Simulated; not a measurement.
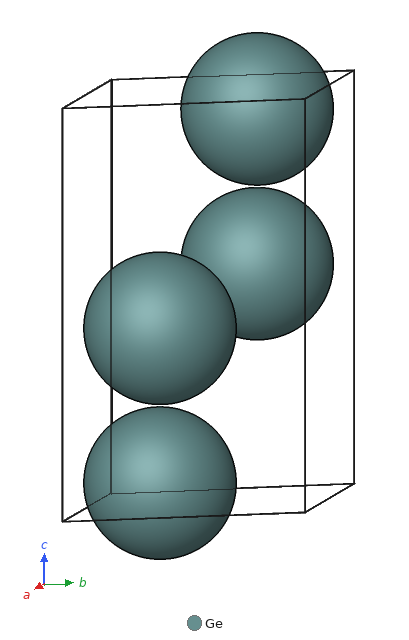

Crystal structure, space-filling style, seen slightly off an axis. One conventional unit cell is framed, with atoms on its boundary repeated.

Cell parameters: a = 4.00 Å, b = 4.00 Å, c = 6.49 Å, α = 90.00°, β = 90.00°, γ = 120.00°.

**What is the number of atoms per cell?**

4 (germanium), counting shared atoms by their share.

**What is the Hermann-Mauguin symbol of the space group?**

P6_3/mmc (No. 194), with Ge on 4f.

**Which prototype does it follow?**

Hexagonal diamond (lonsdaleite type).

Provenance: a structure listed in the Materials Project. The cell was then strained or its atoms displaced on purpose. A calculation with the program used it as input.

At this level of theory the cell isn't at rest (compressed, at 4 GPa), so its distances can differ from those at equilibrium, the more so the softer the solid.

The PBE single point behind this (4 atoms in its input) took 16 s of wall time on 2 threads of Intel Xeon at 2.5 GHz (Skylake/Cascade Lake), with a peak memory of 0.51 GiB. The host was shared, and the program was a development build.
